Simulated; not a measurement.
# From GaSb to GaAs

System: GaSb (F-43m, 2 atoms in the cell).
Method of the first run: DFT PBEsol, scalar-relativistic, plane waves, PAW, no spin polarisation.
System of the second run: GaAs (F-43m, 2 atoms in the cell).

On the first run: The structure was made by swapping elements on the sites of another compound; it need not be a known phase. On the second run: The structure derives from an entry of the Crystallography Open Database. Text and figures count atoms from 1; the logs count them from 0 in places.

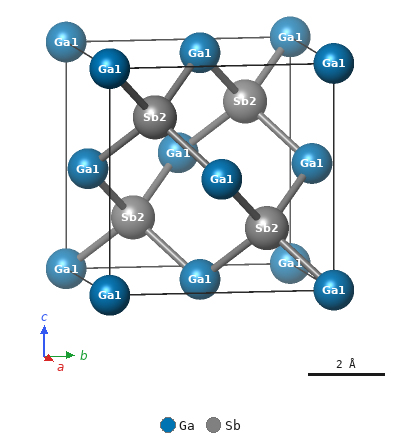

Figure 1. The structure (ball-and-stick view of the cell 4 times as large as that of the calculation, set on its symmetry axes, seen slightly off an axis; atoms are numbered from 1 in the order of the input). Near neighbours in the crystal (not all of them lie inside the picture): Ga has 4 Sb at 2.61 Å; Sb has 4 Ga at 2.61 Å.

## Input, the first run
```yaml
crystal:
  lattice:
    - [0.0, 3.0105472757, 3.0105472757]
    - [3.0105472757, 0.0, 3.0105472757]
    - [3.0105472757, 3.0105472757, 0.0]
  atoms:
    - { symbol: Ga, position: [0.0, 0.0, 0.0] }
    - { symbol: Sb, position: [0.75, 0.75, 0.75] }
basis:
  ecutwfc: 420
kpoints:
  mp_grid: { grid: [6, 6, 6] }
hamiltonian:
  xc: pbesol
scf:
  occupations: { method: gaussian, width: 0.1 }
output:
  forces: true
  stress: true
  eigenvalues: true
```

Launched with:
```bash
dft run input.yaml --threads 1 --pin off --max-ram 1331MiB --backend cpu --events-out ev --progress --plain --runs-dir out
```

Hardware: 1 thread of an x86-64 CPU, shared host.

## Output, shortened to warnings, some set-up lines, iterations and results (the first run)
```
Basis set: ecut = 420 eV, 1067 PW (Γ), exchange–correlation on 60×60×60 points (8 copies of the dense FFT grid, shifted against one another)
Symmetry: 24 space group operations
k-points: 16 of 216 (time reversal used)
Initial density: superposition of atomic densities (neutral atoms: chi_scale 0, normalization atom), corrected by the library's trained network
[...]
SCF iter   1: F=—  HF=-10151.485666 eV  |F-HF|=—  |Δ(HF+E_count)|=         —  Δρ=2.13e-3  dr2=3.02e-3  ethr=1.77e-3  ⟨swp⟩=5.8  Hψ=1436  notcnv=0
SCF iter   2: F=—  HF=-10151.482850 eV  |F-HF|=—  |Δ(HF+E_count)|=   2.82e-3  Δρ=1.04e-3  dr2=4.13e-4  ethr=1.08e-5  ⟨swp⟩=2.0  Hψ=560  notcnv=0
SCF iter   3: F=—  HF=-10151.482963 eV  |F-HF|=—  |Δ(HF+E_count)|=   1.13e-4  Δρ=2.68e-4  dr2=3.22e-5  ethr=1.48e-6  ⟨swp⟩=2.0  Hψ=512  notcnv=0
SCF iter   4: F=—  HF=-10151.482954 eV  |F-HF|=—  |Δ(HF+E_count)|=   8.71e-6  Δρ=1.52e-4  dr2=8.17e-6  ethr=1.15e-7  ⟨swp⟩=2.0  Hψ=512  notcnv=0
SCF iter   5: F=—  HF=-10151.482953 eV  |F-HF|=—  |Δ(HF+E_count)|=   1.23e-6  Δρ=7.55e-5  dr2=1.97e-6  ethr=2.92e-8  ⟨swp⟩=2.0  Hψ=430  notcnv=0
SCF iter   6: F=—  HF=-10151.482953 eV  |F-HF|=—  |Δ(HF+E_count)|=   2.11e-8  Δρ=1.91e-5  dr2=1.34e-7  ethr=7.03e-9  ⟨swp⟩=2.0  Hψ=512  notcnv=0
SCF iter   7: F=-10151.482953 eV  HF=-10151.482953 eV  |F-HF|=1.05e-9  |Δ(HF+E_count)|=   3.76e-8  Δρ=3.74e-6  dr2=5.05e-9  ethr=3.57e-10  ⟨swp⟩=5.1  Hψ=1100  notcnv=0
SCF 1 converged in 7 iterations: F = -10151.482953 eV  dr2 = 5.05e-9
SCF converged after 7 iterations
Free energy (F): -10151.482953 eV
Harris-Foulkes:  -10151.482953 eV  (|F-HF|=1.05e-9)
Internal energy: -10151.482884 eV  (E = F + TS)
E sigma→0 (E₀):  -10151.482918 eV
Entropy (-TS):   -0.000069 eV (-0.035 meV/atom)
Fermi energy:    8.385170 eV
--- Per-component energies (eV) ---
  E_band       = -249.521714
  E_kinetic    = 324.918427
  E_local      = -3852.602702  (includes V_loc(G=0)·N_el)
  E_nonlocal   = 790.502002
  E_hartree    = 1774.866529
  E_xc         = -206.433456
  E_vxc        = -155.336277  (∫ρ·V_xc dr)
  E_paw        = -6449.871310  (= ΣΔE_a)
  E_vpaw       = -906.741166  (= ΣTr[D̂ρ^β])
  E_aug_tail   = -0.000128  (compensation charges beyond the density's cutoff)
  E_ewald      = -2534.057081
  E_core_change = 1.194835  (= ΣΔE_core)
  E_smearing   = -0.000069  (= −TS)
  E_closure    = -0.000000  (closes the sum)
  Σ components = -10151.482953   (vs F -10151.482953, Δ=0.00e0)
--- Forces (eV/Å), atoms counted from 1 ---
  atom   1  Ga    -0.00000000     0.00000000    -0.00000000
  atom   2  Sb     0.00000000    -0.00000000    -0.00000000
  max |Σ_I F_I| component: 1.85e-17 eV/Å
--- Stress (GPa, compression-positive) ---
        2.522256       0.000000      -0.000000
        0.000000       2.522256       0.000000
        0.000000       0.000000       2.522256
  P = ⅓ Tr σ = 2.5223 GPa (25.223 kbar)
```

For the second run the input was changed thus:
```diff
-    - [0.0, 3.0105472757, 3.0105472757]
-    - [3.0105472757, 0.0, 3.0105472757]
-    - [3.0105472757, 3.0105472757, 0.0]
+    - [0.0, 2.82685, 2.82685]
+    - [2.82685, 0.0, 2.82685]
+    - [2.82685, 2.82685, 0.0]
-    - { symbol: Sb, position: [0.75, 0.75, 0.75] }
+    - { symbol: As, position: [0.75, 0.75, 0.75] }
```

How does the second run compare with the first run?

The total energies belong to different systems, so their difference says nothing on which is more stable or more accurate. The gap on the mesh goes from 0.32 to 0.44 eV. The pressure goes from 2.52 to 0.17 GPa. The volume per atom goes from 27.29 to 22.59 Å³. The SCF takes 6 iterations against 7. The plane waves at Γ go from 1067 to 893.

## Output, shortened to warnings, some set-up lines, iterations and results (the second run)
```
Basis set: ecut = 420 eV, 893 PW (Γ), exchange–correlation on 54×54×54 points (8 copies of the dense FFT grid, shifted against one another)
Symmetry: 24 space group operations
k-points: 16 of 216 (time reversal used)
Initial density: superposition of atomic densities (neutral atoms: chi_scale 0, normalization atom), corrected by the library's trained network
[...]
SCF iter   1: F=—  HF=-8556.836196 eV  |F-HF|=—  |Δ(HF+E_count)|=         —  Δρ=2.77e-3  dr2=5.81e-3  ethr=1.77e-3  ⟨swp⟩=5.2  Hψ=1346  notcnv=0
SCF iter   2: F=—  HF=-8556.833461 eV  |F-HF|=—  |Δ(HF+E_count)|=   2.74e-3  Δρ=1.00e-3  dr2=4.56e-4  ethr=2.07e-5  ⟨swp⟩=2.6  Hψ=566  notcnv=0
SCF iter   3: F=—  HF=-8556.833489 eV  |F-HF|=—  |Δ(HF+E_count)|=   2.76e-5  Δρ=3.83e-4  dr2=6.91e-5  ethr=1.63e-6  ⟨swp⟩=2.0  Hψ=432  notcnv=0
SCF iter   4: F=—  HF=-8556.833487 eV  |F-HF|=—  |Δ(HF+E_count)|=   1.71e-6  Δρ=1.84e-4  dr2=9.94e-6  ethr=2.47e-7  ⟨swp⟩=2.0  Hψ=432  notcnv=0
SCF iter   5: F=—  HF=-8556.833493 eV  |F-HF|=—  |Δ(HF+E_count)|=   5.31e-6  Δρ=3.51e-5  dr2=2.99e-7  ethr=3.55e-8  ⟨swp⟩=2.0  Hψ=432  notcnv=0
SCF iter   6: F=-8556.833493 eV  HF=-8556.833493 eV  |F-HF|=1.27e-9  |Δ(HF+E_count)|=   3.39e-7  Δρ=2.07e-6  dr2=1.41e-9  ethr=3.57e-10  ⟨swp⟩=5.0  Hψ=1205  notcnv=0
SCF 1 converged in 6 iterations: F = -8556.833493 eV  dr2 = 1.41e-9
SCF converged after 6 iterations
Free energy (F): -8556.833493 eV
Harris-Foulkes:  -8556.833493 eV  (|F-HF|=1.27e-9)
Internal energy: -8556.833486 eV  (E = F + TS)
E sigma→0 (E₀):  -8556.833489 eV
Entropy (-TS):   -0.000007 eV (-0.004 meV/atom)
Fermi energy:    8.290063 eV
--- Per-component energies (eV) ---
  E_band       = -315.990767
  E_kinetic    = 219.493074
  E_local      = -3919.195429  (includes V_loc(G=0)·N_el)
  E_nonlocal   = -242.187649
  E_hartree    = 1972.081875
  E_xc         = -147.228319
  E_vxc        = -137.423474  (∫ρ·V_xc dr)
  E_paw        = -3742.898518  (= ΣΔE_a)
  E_vpaw       = -180.842839  (= ΣTr[D̂ρ^β])
  E_aug_tail   = -0.000140  (compensation charges beyond the density's cutoff)
  E_ewald      = -2698.727786
  E_core_change = 1.829407  (= ΣΔE_core)
  E_smearing   = -0.000007  (= −TS)
  E_closure    = -0.000000  (closes the sum)
  Σ components = -8556.833493   (vs F -8556.833493, Δ=0.00e0)
--- Forces (eV/Å), atoms counted from 1 ---
  atom   1  Ga    -0.00000000     0.00000000     0.00000000
  atom   2  As     0.00000000    -0.00000000     0.00000000
  max |Σ_I F_I| component: 2.17e-16 eV/Å
--- Stress (GPa, compression-positive) ---
        0.170892       0.000000      -0.000000
        0.000000       0.170892       0.000000
       -0.000000       0.000000       0.170892
  P = ⅓ Tr σ = 0.1709 GPa (1.709 kbar)
```

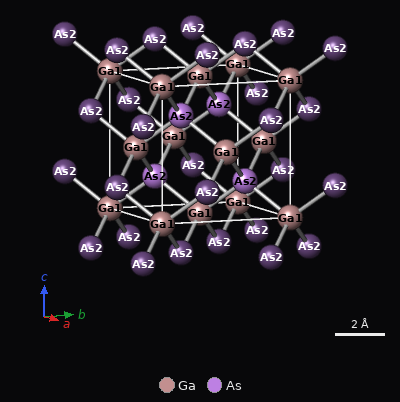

Figure 2. The input structure of the second run (ball-and-stick view of the cell 4 times as large as that of the calculation, set on its symmetry axes, seen slightly off an axis; neighbours outside the cell are drawn fainter; atoms are numbered from 1 in the order of the input).

## The two runs side by side

```tsv
quantity	the first run	the second run
outcome	converged	converged
free energy per atom (eV)	−5075.7415	−4278.4167
gap on the mesh (eV)	0.32	0.44
pressure (GPa)	2.52	0.17
volume per atom (Å³)	27.29	22.59
largest force (eV/Å)	0.000	0.000
SCF iterations	7	6
irreducible k-points	16	16
plane waves at Γ	1067	893
wall time (shared host)	5.2 s	5.5 s
```
